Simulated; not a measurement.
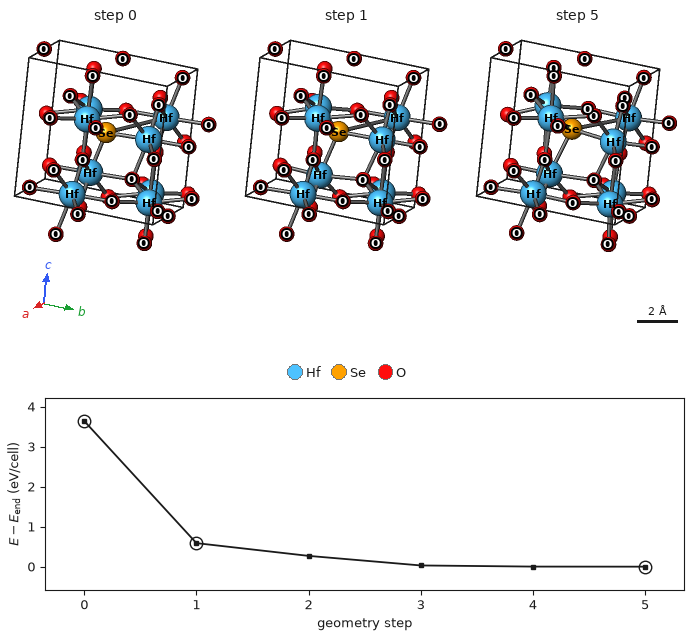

Frames of a relaxation of a defect cell of composition Hf8SeO15, marked on the history of the run. A ball-and-stick model of the cell of the calculation (origin shifted), seen slightly off an axis.

Method: DFT PBE, scalar-relativistic, plane waves, PAW.

Input
```yaml
crystal:
  lattice:
    - [4.2677985334, 0.0, 5.2715318497]
    - [-5.1609175396, 5.2121208449, 0.0053571393]
    - [-5.1609175396, -5.2121208449, 0.0053571393]
  atoms:
    - { symbol: Hf, position: [0.7083732276, 0.9448498408, 0.4877885583] }
    - { symbol: Hf, position: [0.7083732276, 0.4448498408, 0.9877885583] }
    - { symbol: Hf, position: [0.7916267724, 0.0122114417, 0.0551501592] }
    - { symbol: Hf, position: [0.7916267724, 0.5122114417, 0.5551501592] }
    - { symbol: Hf, position: [0.2916267724, 0.5551501592, 0.0122114417] }
    - { symbol: Hf, position: [0.2916267724, 0.0551501592, 0.5122114417] }
    - { symbol: Hf, position: [0.2083732276, 0.4877885583, 0.4448498408] }
    - { symbol: Hf, position: [0.2083732276, 0.9877885583, 0.9448498408] }
    - { symbol: Se, position: [0.9766481039, 0.1351254423, 0.3923389989] }
    - { symbol: O, position: [0.9766481039, 0.6351254423, 0.8923389989] }
    - { symbol: O, position: [0.5233518961, 0.6076610011, 0.3648745577] }
    - { symbol: O, position: [0.5233518961, 0.1076610011, 0.8648745577] }
    - { symbol: O, position: [0.0233518961, 0.3648745577, 0.1076610011] }
    - { symbol: O, position: [0.0233518961, 0.8648745577, 0.6076610011] }
    - { symbol: O, position: [0.4766481039, 0.8923389989, 0.1351254423] }
    - { symbol: O, position: [0.4766481039, 0.3923389989, 0.6351254423] }
    - { symbol: O, position: [0.3484185087, 0.804973257, 0.4763254661] }
    - { symbol: O, position: [0.3484185087, 0.304973257, 0.9763254661] }
    - { symbol: O, position: [0.1515814913, 0.5236745339, 0.695026743] }
    - { symbol: O, position: [0.1515814913, 0.0236745339, 0.195026743] }
    - { symbol: O, position: [0.6515814913, 0.695026743, 0.0236745339] }
    - { symbol: O, position: [0.6515814913, 0.195026743, 0.5236745339] }
    - { symbol: O, position: [0.8484185087, 0.9763254661, 0.804973257] }
    - { symbol: O, position: [0.8484185087, 0.4763254661, 0.304973257] }
  host:
    lattice:
      - [5.1609175396, 0.0, -0.0053571393]
      - [0.0, 5.2121208449, 0.0]
      - [-0.8931190063, 0.0, 5.2768889889]
    atoms:
      - { symbol: Hf, position: [0.2757348285, 0.4570612825, 0.7083732276] }
      - { symbol: Hf, position: [0.7242651715, 0.9570612825, 0.7916267724] }
      - { symbol: Hf, position: [0.7242651715, 0.5429387175, 0.2916267724] }
      - { symbol: Hf, position: [0.2757348285, 0.0429387175, 0.2083732276] }
      - { symbol: O, position: [0.4491836627, 0.7427864434, 0.9766481039] }
      - { symbol: O, position: [0.5508163373, 0.2427864434, 0.5233518961] }
      - { symbol: O, position: [0.5508163373, 0.2572135566, 0.0233518961] }
      - { symbol: O, position: [0.4491836627, 0.7572135566, 0.4766481039] }
      - { symbol: O, position: [0.0671197856, 0.3286477909, 0.3484185087] }
      - { symbol: O, position: [0.9328802144, 0.8286477909, 0.1515814913] }
      - { symbol: O, position: [0.9328802144, 0.6713522091, 0.6515814913] }
      - { symbol: O, position: [0.0671197856, 0.1713522091, 0.8484185087] }
basis:
  ecutwfc: 420
  xc_grid: 2
kpoints:
  mp_grid: { grid: [2, 2, 2], shift: [0.5, 0.5, 0.5] }
hamiltonian:
  xc: pbe
scf:
  occupations: { method: gaussian, width: 0.02 }
output:
  forces: true
  stress: false
  eigenvalues: true
  charged_corrections: { defect_position: [0.9766481, 0.13512544, 0.392339] }
  write_density: true
  write_potential: true
  elf: true
  volumetric_format: npy
relax:
  adjacent_minimum: "off"
  f_tol: 0.03
  max_steps: 40
```

Launched with:
```bash
dft run input.yaml --threads 8 --pin off --max-ram 16384MiB --backend cpu --events-out ev --progress --plain --runs-dir out
```

Question: Describe the path.

Answer: The largest move is that of Se9, 0.30 Å along [−1 2 3]. Largest moves by element: Se 0.30 Å, Hf 0.29 Å, O 0.15 Å. The lattice vectors keep their values. Among the contacts that change: Hf1–Hf7 3.438 → 2.997 Å, Hf3–Se9 2.171 → 2.506 Å, Hf4–Se9 3.870 → 3.564 Å, Hf1–Hf3 3.464 → 3.733 Å. Bond angles that change, for instance: Hf1–Se9–Hf7 133.0° → 150.2°, Hf1–O17–Hf7 109.8° → 97.9°, Hf1–O11–Hf7 101.5° → 90.8°. The energy falls by 3.640 eV per cell of the calculation in 5 geometry steps. The largest force component goes from 7.7 to 0.017 eV/Å. The run took 44 s on 8 threads of Arm Neoverse V1, on a shared host, peak memory 1.2 GiB. From step 0 to 1: Hf1 moves most (0.19 Å), energy −3.052 eV per cell of the calculation. From step 1 to 5: Se9 moves most (0.22 Å), energy −0.589 eV per cell of the calculation.

Limits of the set-up: the periodic images lie only 6.8 Å apart, so the values are limited by the cell's size.
